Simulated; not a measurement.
**Run report: YHf$_{17}$N$_{12}$ (charge −1), single-point calculation (part 1 of 2)**

- system: YHf$_{17}$N$_{12}$ (defect cell, 30 atoms in the cell, total charge −1)
- method: DFT PBE, scalar-relativistic, plane waves, PAW, spin-polarised

The structure derives from a Materials Project entry. Figures and captions count atoms from 1; the log counts them from 0 in places.

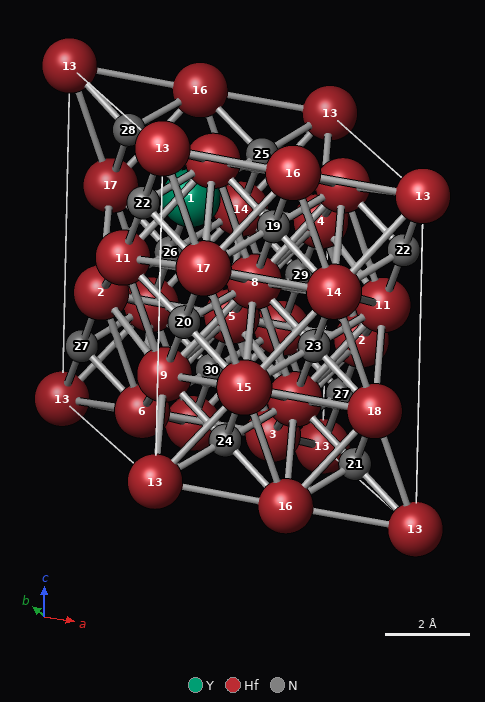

Figure 1. The structure (ball-and-stick view of the cell of the calculation, seen slightly off an axis; atoms are numbered from 1 in the order of the input). An atom can appear more than once, as a periodic image.

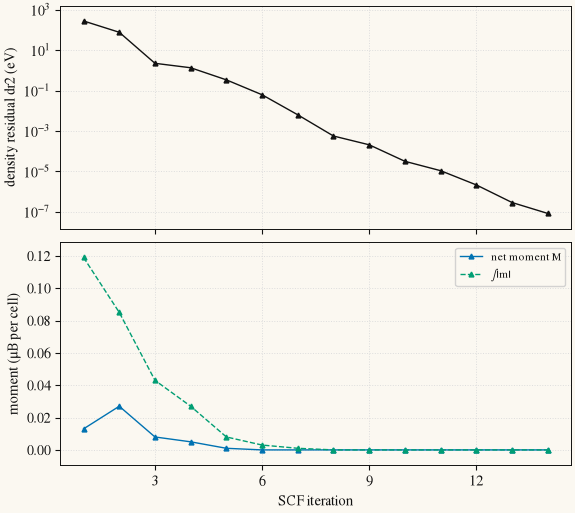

Figure 2. Convergence of the self-consistent field: density residual dr2 and magnetic moment against the SCF iteration. The residual falls at every step. The net moment stays at 0.0 μB per cell, and ∫|m| falls to zero.

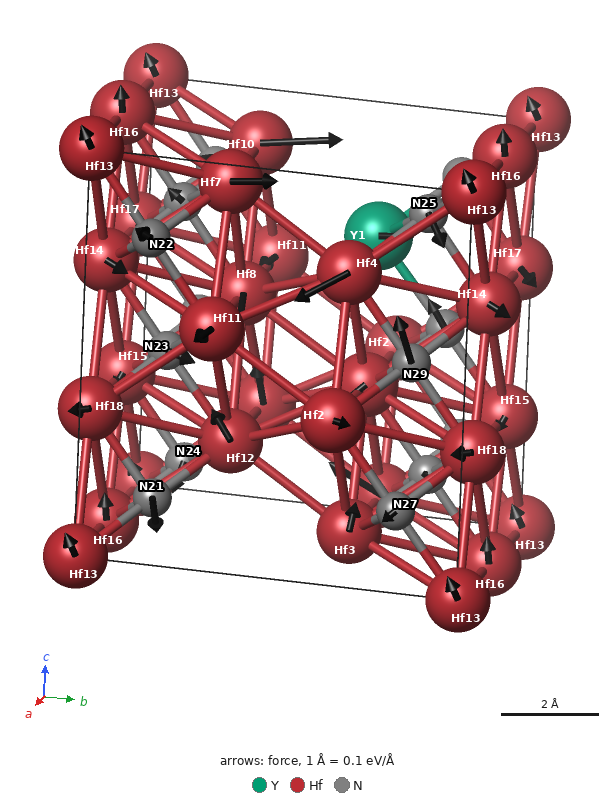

Figure 3. Forces on the atoms as black arrows (ball-and-stick view of the cell of the calculation, seen slightly off an axis; atoms are numbered from 1 in the order of the input). The largest act on Hf10 (0.17 eV/Å); Hf6 (0.14 eV/Å); Hf4 (0.13 eV/Å); N29 (0.11 eV/Å), among others. 

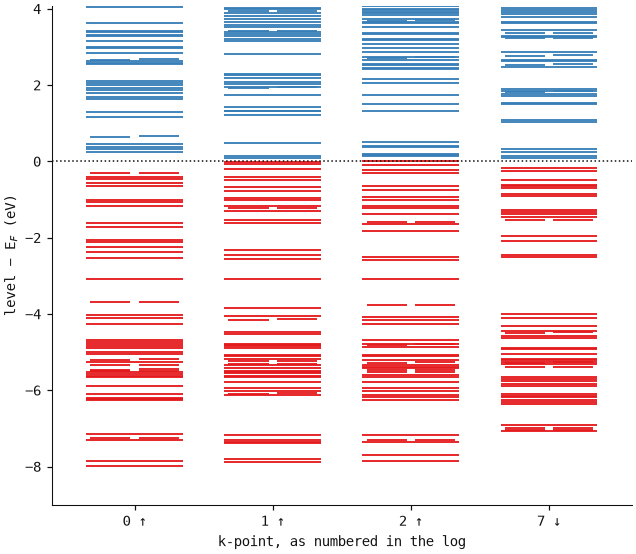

Figure 4. Kohn–Sham levels near the Fermi level (dotted) at the few k-points that the log prints; levels within 0.02 eV of each other stand side by side. The system is metallic on the full mesh.

The input that produced these results follows, with the program's output.

**Input file**
```yaml
crystal:
  lattice:
    - [6.397704, 0.0, 0.0]
    - [-1.599426, -0.923429, -7.754843]
    - [-1.599426, 8.310861, -1.0e-06]
  atoms:
    - { symbol: "Y", position: [0.3495833007, 0.6561486557, 0.740850833], spin: 0.2 }
    - { symbol: Hf, position: [0.0170580669, 0.6634628413, 0.4076825559] }
    - { symbol: Hf, position: [0.6860137882, 0.6637023682, 0.0772315199] }
    - { symbol: Hf, position: [0.8518295427, 0.6637025616, 0.7413843093] }
    - { symbol: Hf, position: [0.5190425196, 0.6653402533, 0.407644969] }
    - { symbol: Hf, position: [0.1845522926, 0.6647310803, 0.076522027] }
    - { symbol: Hf, position: [0.815527579, 0.3405420092, 0.9234711186] }
    - { symbol: Hf, position: [0.4826906058, 0.3319756016, 0.5891646432] }
    - { symbol: Hf, position: [0.1492910765, 0.3414791359, 0.2604133475] }
    - { symbol: Hf, position: [0.3146532226, 0.3328434615, 0.9273964575] }
    - { symbol: Hf, position: [0.9769668263, 0.3314856723, 0.5894085364] }
    - { symbol: Hf, position: [0.649843637, 0.3399050898, 0.2580257393] }
    - { symbol: Hf, position: [0.0003669529, 0.0041789854, 0.0016557228] }
    - { symbol: Hf, position: [0.6668827888, -5.729e-05, 0.6677575972] }
    - { symbol: Hf, position: [0.3330878626, 1.0021916546, 0.3320849026] }
    - { symbol: Hf, position: [0.5009342443, 0.0012193401, 0.0002230795] }
    - { symbol: Hf, position: [0.1660160257, -0.0011155615, 0.6667431464] }
    - { symbol: Hf, position: [0.8334221295, 1.000703948, 0.3331947096] }
    - { symbol: "N", position: [0.4910867185, 0.1661319314, 0.7972898399] }
    - { symbol: "N", position: [0.1570315559, 0.1663898861, 0.4625206035] }
    - { symbol: "N", position: [0.8238781806, 0.1696995399, 0.1307459583] }
    - { symbol: "N", position: [0.9903836886, 0.1665735864, 0.7971121954] }
    - { symbol: "N", position: [0.6568228092, 0.1663793744, 0.4620387835] }
    - { symbol: "N", position: [0.3254943143, 0.1693279297, 0.1302705513] }
    - { symbol: "N", position: [0.683506752, 0.8373825885, 0.874442457], spin: 0.2 }
    - { symbol: "N", position: [0.3422953168, 0.8375514813, 0.5315940689], spin: 0.2 }
    - { symbol: "N", position: [0.0095673266, 0.8344019438, 0.2030436584] }
    - { symbol: "N", position: [0.1722062835, 0.8380548946, 0.8743079309], spin: 0.2 }
    - { symbol: "N", position: [0.8419869644, 0.8335328358, 0.5363884702] }
    - { symbol: "N", position: [0.508818128, 0.8339104837, 0.2035979041] }
magnetization:
  spin_polarized: true
total_charge: -1
basis:
  ecutwfc: 420
  fft_grid_basis: typed
kpoints:
  mp_grid: { grid: [2, 2, 2] }
hamiltonian:
  xc: pbe
  pseudopotentials: { kind: paw }
scf:
  occupations: { method: gaussian, width: 0.05 }
output:
  forces: true
  stress: false
  eigenvalues: true
  bader: true
  write_density: true
  volumetric_format: npy
  populations: true
```

Command:
```bash
dft run input.yaml --threads 4 --pin off --max-ram 10240MiB --backend cpu --events-out ev --progress --plain --runs-dir out
```

**The program's output**
```
Engine: dft, aarch64-unknown-linux-gnu
Pseudopotentials: kind: paw
Pseudopotential: Y, paw, valence charge 11, recommended cutoff 420 eV (normal), Y.paw
Pseudopotential: Hf, paw, valence charge 26, recommended cutoff 420 eV (normal), Hf.paw
Pseudopotential: N, paw, valence charge 5, recommended cutoff 420 eV (normal), N.paw
Functional definition: PBE
  parameter kappa = 0.804
  parameter beta = 0.06672455060314922
  exchange = pbe_x(kappa = kappa, mu = beta*pi^2/3)
  correlation = pbe_c(beta = beta)
Crystal: 30 atoms, lattice volume = 412.328 Å³
Basis set: ecut = 420 eV, 8073 PW (Γ), exchange–correlation on 90×108×120 points (8 copies of the dense FFT grid, shifted against one another)
Bands: 309, of which v1, the nominal top of the filled ones, is band 257 counted from 1 (256 counted from 0)
Symmetry: 1 space group operations
Space group: P1 (ITA 1), of the structure as read, at distance tolerance 7.4e-5 Å
Magnetic group: BNS 1.1 (UNI 1), of the structure as read, at distance tolerance 7.4e-5 Å
k-points: 8
Non-local potential: Y, projectors of the file, l = 0: 3, l = 1: 2, l = 2: 2, l = 3: 1
Non-local potential: Hf, projectors of the file, l = 0: 3, l = 1: 2, l = 2: 2, l = 3: 3
Non-local potential: N, projectors of the file, l = 0: 2, l = 1: 2, l = 2: 1
PAW form: soft (Blöchl's): semilocal exchange-correlation on the pseudo side does not see the compensation charge
PAW one-centre angular grid: Y, 590 points (default); XC on 64 Gauss nodes
PAW one-centre angular grid: Hf, 590 points (default); XC on 64 Gauss nodes
PAW one-centre angular grid: N, 110 points (default); XC on 64 Gauss nodes
Initial density: superposition of atomic densities (chi_scale 0.1, normalization cell, long waves kept (reshape's long-wave potential 0.81 eV rms))
Starting moments: Σ|m| = 0.8 μB on 4 of 30 sites
Initial wavefunctions: pseudopotential atomic-orbital guess
Functional: x = pbe(κ = 0.804, μ = 0.2195149727645171), c = pbe(β = 0.06672455060314922)
SCF iter   1: F=—  HF=-275770.241143 eV  |F-HF|=—  |Δ(HF+E_count)|=         —  Δρ=4.73e-2 (↑4.73e-2 ↓4.49e-2)  dr2=2.79e2  dr2_m=5.68e-2  M=0.013 μB ∫|m|=0.119 μB  β_m=0.30  ethr=3.10e-3  ⟨swp⟩=5.6  Hψ=14534  notcnv=0  defer=216
Mixer restart at iter 1: flushing history
preconditioner: auto → Resta (q_TF=auto, 2.830 Å⁻¹)  ε∞=6.4  [insulator: Δε(μ)=0.072 eV  Ē_g=17.188 eV  σ=0.050 eV  W_gap=0.69  n_scr=156 (ndim 8)  ℏωp=40.0 eV  f_vac=0.000  D(μ)=3.07/eV (n_scr^D=12)  ε∞_Penn≈6.4]
spin=Collinear: Resta preconditioning applied to the charge; magnetization (m = ρ↑ − ρ↓) channel mixes plain (no charge-response kernel on spin).
SCF iter   2: F=—  HF=-275742.938178 eV  |F-HF|=—  |Δ(HF+E_count)|=    2.73e1  Δρ=2.56e-2 (↑2.56e-2 ↓2.48e-2)  dr2=7.69e1  dr2_m=3.08e-2  M=0.027 μB ∫|m|=0.085 μB  β_m=0.45  ethr=3.10e-3  ⟨swp⟩=3.0  Hψ=6648  notcnv=0  defer=730
preconditioner: auto → Kerker (q_TF=auto, 2.830 Å⁻¹)  [metal: Δε(μ)=0.024 eV  Ē_g=17.485 eV  σ=0.050 eV  W_gap=0.26  n_scr=156 (ndim 8)  ℏωp=40.0 eV  f_vac=0.000  D(μ)=8.30/eV (n_scr^D=50)]
spin=Collinear: Kerker preconditioning applied to the charge; magnetization (m = ρ↑ − ρ↓) channel mixes plain (no charge-response kernel on spin).
SCF iter   3: F=—  HF=-275737.491776 eV  |F-HF|=—  |Δ(HF+E_count)|=    5.45e0  Δρ=1.11e-2 (↑1.01e-2 ↓1.11e-2)  dr2=2.24e0  dr2_m=4.16e-3  M=0.008 μB ∫|m|=0.043 μB  β_m=0.50  ethr=3.10e-3  ⟨swp⟩=3.1  Hψ=6661  notcnv=0  defer=726
SCF iter   4: F=—  HF=-275739.124211 eV  |F-HF|=—  |Δ(HF+E_count)|=    1.63e0  Δρ=7.28e-3 (↑6.76e-3 ↓7.28e-3)  dr2=1.35e0  dr2_m=1.13e-3  M=0.005 μB ∫|m|=0.027 μB  β_m=0.65  ethr=4.36e-4  ⟨swp⟩=2.2  Hψ=9934  notcnv=0  defer=722
SCF iter   5: F=—  HF=-275739.528657 eV  |F-HF|=—  |Δ(HF+E_count)|=   4.04e-1  Δρ=3.05e-3 (↑3.05e-3 ↓3.03e-3)  dr2=3.40e-1  dr2_m=8.99e-6  M=0.001 μB ∫|m|=0.008 μB  β_m=0.63  ethr=2.62e-4  ⟨swp⟩=2.8  Hψ=8055  notcnv=0  defer=722
SCF iter   6: F=—  HF=-275739.366144 eV  |F-HF|=—  |Δ(HF+E_count)|=   1.63e-1  Δρ=1.85e-3 (↑1.79e-3 ↓1.85e-3)  dr2=6.22e-2  dr2_m=3.05e-5  M=-0.000 μB ∫|m|=0.003 μB  β_m=0.78  ethr=6.62e-5  ⟨swp⟩=2.1  Hψ=8128  notcnv=0  defer=718
SCF iter   7: F=—  HF=-275739.458533 eV  |F-HF|=—  |Δ(HF+E_count)|=   9.24e-2  Δρ=3.83e-4 (↑3.83e-4 ↓3.83e-4)  dr2=6.33e-3  dr2_m=1.57e-7  M=0.000 μB ∫|m|=0.001 μB  β_m=0.86  ethr=1.21e-5  ⟨swp⟩=2.1  Hψ=9368  notcnv=0  defer=717
SCF iter   8: F=—  HF=-275739.456795 eV  |F-HF|=—  |Δ(HF+E_count)|=   1.74e-3  Δρ=1.32e-4 (↑1.32e-4 ↓1.32e-4)  dr2=5.65e-4  dr2_m=1.73e-8  M=0.000 μB ∫|m|=0.000 μB  β_m=0.93  ethr=1.23e-6  ⟨swp⟩=2.1  Hψ=8236  notcnv=0  defer=716
SCF iter   9: F=—  HF=-275739.456850 eV  |F-HF|=—  |Δ(HF+E_count)|=   5.49e-5  Δρ=8.94e-5 (↑8.94e-5 ↓8.94e-5)  dr2=2.08e-4  dr2_m=1.54e-9  M=0.000 μB ∫|m|=0.000 μB  β_m=0.72  ethr=1.10e-7  ⟨swp⟩=2.1  Hψ=9032  notcnv=0  defer=716
SCF iter  10: F=—  HF=-275739.456681 eV  |F-HF|=—  |Δ(HF+E_count)|=   1.69e-4  Δρ=3.18e-5 (↑3.18e-5 ↓3.18e-5)  dr2=3.17e-5  dr2_m=3.82e-10  M=0.000 μB ∫|m|=0.000 μB  β_m=0.85  ethr=4.05e-8  ⟨swp⟩=2.1  Hψ=9060  notcnv=0  defer=716
SCF iter  11: F=—  HF=-275739.456688 eV  |F-HF|=—  |Δ(HF+E_count)|=   7.29e-6  Δρ=1.61e-5 (↑1.60e-5 ↓1.61e-5)  dr2=1.09e-5  dr2_m=4.66e-10  M=0.000 μB ∫|m|=0.000 μB  β_m=0.86  ethr=6.17e-9  ⟨swp⟩=2.1  Hψ=9084  notcnv=0  defer=716
SCF iter  12: F=—  HF=-275739.456687 eV  |F-HF|=—  |Δ(HF+E_count)|=   3.89e-7  Δρ=8.32e-6 (↑8.31e-6 ↓8.32e-6)  dr2=2.15e-6  dr2_m=1.65e-11  M=0.000 μB ∫|m|=0.000 μB  β_m=0.77  ethr=2.11e-9  ⟨swp⟩=2.0  Hψ=7978  notcnv=0  defer=716
SCF iter  13: F=—  HF=-275739.456687 eV  |F-HF|=—  |Δ(HF+E_count)|=   3.79e-7  Δρ=2.91e-6 (↑2.89e-6 ↓2.91e-6)  dr2=2.90e-7  dr2_m=1.31e-11  M=0.000 μB ∫|m|=0.000 μB  β_m=0.74  ethr=4.18e-10  ⟨swp⟩=2.1  Hψ=9058  notcnv=0  defer=716
SCF iter  14: F=-275739.456687 eV  HF=-275739.456687 eV  |F-HF|=1.26e-7  |Δ(HF+E_count)|=   3.85e-8  Δρ=1.53e-6 (↑1.51e-6 ↓1.53e-6)  dr2=8.35e-8  dr2_m=1.90e-12  M=0.000 μB ∫|m|=0.000 μB  ethr=1.95e-11  ⟨swp⟩=11.3  Hψ=30910  notcnv=0
SCF 1 converged in 14 iterations: F = -275739.456687 eV  dr2 = 8.35e-8
  greatest PAW one-centre occupation: 0.998 electrons in one spin orbital (limit 2), on the Hf atom at site 1 (counted from 0), in its partial waves of l = 0
WARN: the starting moments were not kept: the SCF closed with an absolute magnetisation of 3.7e-6 μB, where they sum to 0.8 μB in size (4 sites). That is at most 0.1 of that sum. Measured as dr2_m measures the in/out step, that magnetisation stands 3.1e-13 eV from none, at or under the dr2_threshold of 1.0e-7 eV: it is no larger than a step whose dr2_m would equal this threshold. The system may hold no moment; this SCF shows only that its start led to no more than that. To try another start: raise the starting moments (crystal.atoms[].spin, magnetization.per_species, magnetization.initial_magnetization, or on a non-collinear deck that types none of these the spinor_matrix: blocks that start its atoms; where the total moment is fixed, keep their sum and leave initial_magnetization as it is; typed ones take the place of any that the run laid by itself, positive ones on a crystal's lanthanoids without a Hubbard term where scf.initial_density.shell_occupations: [] is typed) or, if the notice of its spin-set hold's release reads "site moments contracting" or "site moments show no strong build", lengthen the hold (scf.mixing.spin_hold: { on: { confirm: 4 } }). Each may lead to a state that holds a moment. A second SCF, from the converged charge density, with the starting moments and any scf.initial_density.shell_occupations laid on it anew, would have followed, and was not run: the deck does not ask for one (magnetization.retry_lost_moments is false, the default). To let it run, set magnetization.retry_lost_moments: true and run the deck again, where that key's refused combinations let it; where memory then withholds it, that run's warning says so.
SCF converged after 14 iterations
Magnetization: 0.0000 μB (257.0000 up, 257.0000 down)
Absolute magnetization: 0.0000 μB (∫|ρ↑−ρ↓|, with the PAW one-centre terms)
Spin contamination: 0.0000 ħ² per cell (⟨S²⟩ above its minimum at these occupations)
Per-site moments (μB) at R_I (Å): [(-4.75652727918188e-8, 0.9700663176381558), (2.8372847119084153e-8, 0.9338932706620033), (3.131323390976771e-8, 0.9303898435697299), (2.6756771371691827e-8, 0.9358125091442643), (1.8733173789304405e-8, 0.9287803558301779), (4.398226884732719e-8, 0.9288468996792242), (1.634067889650619e-8, 0.9371018127508104), (-2.7901124798283636e-9, 0.91952091888613), (3.3223385332869224e-8, 0.9386858643713458), (-6.495419706435378e-8, 0.920783178681801), (5.728285417487753e-9, 0.9184953400882673), (-2.6524896750075734e-8, 0.9296328889061799), (1.144037160475397e-10, 0.9143129400767124), (-6.126195122162928e-9, 0.9284036795113373), (3.3572685603803116e-8, 0.9137298564903261), (-4.181256982466755e-9, 0.923929115332781), (-9.89958295726737e-9, 0.9285353040041413), (2.2412061079789937e-8, 0.9275150758328548), (-5.457453137994017e-9, 0.923929115332781), (-2.8938667968207282e-8, 0.926343791405953), (-4.109856674675124e-9, 0.9274428431466857), (4.925922079487553e-9, 0.9231215456428381), (-4.017924421329205e-9, 0.9184953400882673), (-1.0074627707589104e-9, 0.920783178681801), (1.869288309566567e-7, 0.9143129400767124), (1.816579169508174e-7, 0.9137298564903261), (-3.556661148302762e-8, 0.9288468996792242), (2.0541880108371858e-7, 0.9167911878130888), (-4.72065653714002e-10, 0.9287803558301779), (-1.694920372983519e-8, 0.9303152845438044)]
Free energy (F): -275739.456687 eV
Harris-Foulkes:  -275739.456687 eV  (|F-HF|=1.26e-7)
Internal energy: -275739.448257 eV  (E = F + TS)
E sigma→0 (E₀):  -275739.452472 eV
Entropy (-TS):   -0.008430 eV (-0.281 meV/atom)
Fermi energy:    21.804978 eV
--- Per-component energies (eV) ---
  E_band       = 2065.934627
  E_kinetic    = 9140.400186
  E_local      = -86278.692966  (includes V_loc(G=0)·N_el)
  E_nonlocal   = -20547.734746
  E_hartree    = 40776.330264
  E_xc         = -6031.855956
  E_vxc        = -5691.666941  (∫ρ·V_xc dr)
  E_paw        = -122130.205894  (= ΣΔE_a)
  E_vpaw       = 23890.953761  (= ΣTr[D̂ρ^β])
  E_aug_tail   = 0.001140  (compensation charges beyond the density's cutoff)
  E_ewald      = -90667.690283
  E_smearing   = -0.008430  (= −TS)
  E_closure    = 0.000000  (closes the sum)
  E_deformation_potential = -29.611711  (in the stress; not in F)
  Σ components = -275739.456687   (vs F -275739.456687, Δ=0.00e0)
```

The run behind this (30 atoms in its input) took 5.1 min on 4 threads of Arm Neoverse N1, with a peak memory of 3.3 GiB. The host was shared, so the time is rough. The program was a development build.
